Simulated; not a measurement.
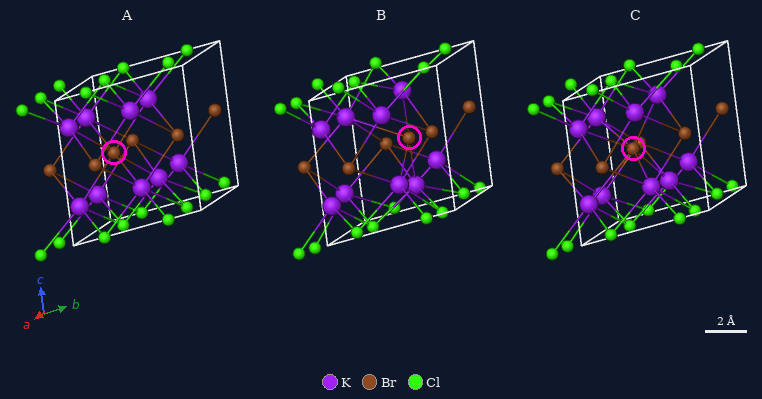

3 geometries from a converged minimum-energy path of a defect cell of composition K$_{8}$Br$_{3}$Cl$_{4}$ (cell charge +1) with a Br vacancy (15 atoms in the cell), shuffled. A ball-and-stick model of the reduced simulation cell (origin moved), seen slightly off an axis. The moving atom is ringed, with any periodic copies. Lengths and directions refer to the drawn axes. Bonds to atoms that aren't drawn are left out.

Computed with an electronic-structure code, DFT PBEsol, scalar-relativistic, plane waves, PAW. Settings: plane-wave cutoff 420 eV; k-point mesh 3 × 3 × 4; Gaussian smearing 0.05 eV; 5 movable images; climbing image from the first iteration; force threshold 0.05 eV/Å; iteration limit 60.

### Which frame is the top of the path?

B. In order along the path, whose images run from 0 to 6: A (image 0, 0.00 eV), C (image 1, +0.14 eV), B (image 3, +0.66 eV). It is a vacancy jump: a nearby atom moves into the empty site and leaves its own site empty. A Br atom travels furthest, 4.52 Å from end to end, along [−1 1 0], on a straight line. At the highest image its nearest neighbour (K) is 2.90 Å away, against 3.25 Å at the start, and the surrounding atoms stand up to 0.47 Å off the mean of their end positions.

Limits of the set-up: the cell is charged, on a uniform background, and energies carry no finite-size correction.

Run time: the PBEsol path search behind this (15 atoms in its input) took 14 min on 4 threads of Arm Neoverse V1, with a peak memory of 3.7 GiB. The command was `dft run input.yaml --threads 4 --pin off --max-ram 9216MiB --backend cpu --events-out ev --progress --plain --runs-dir out`. The host was shared, so the time is rough. The program was a development build.
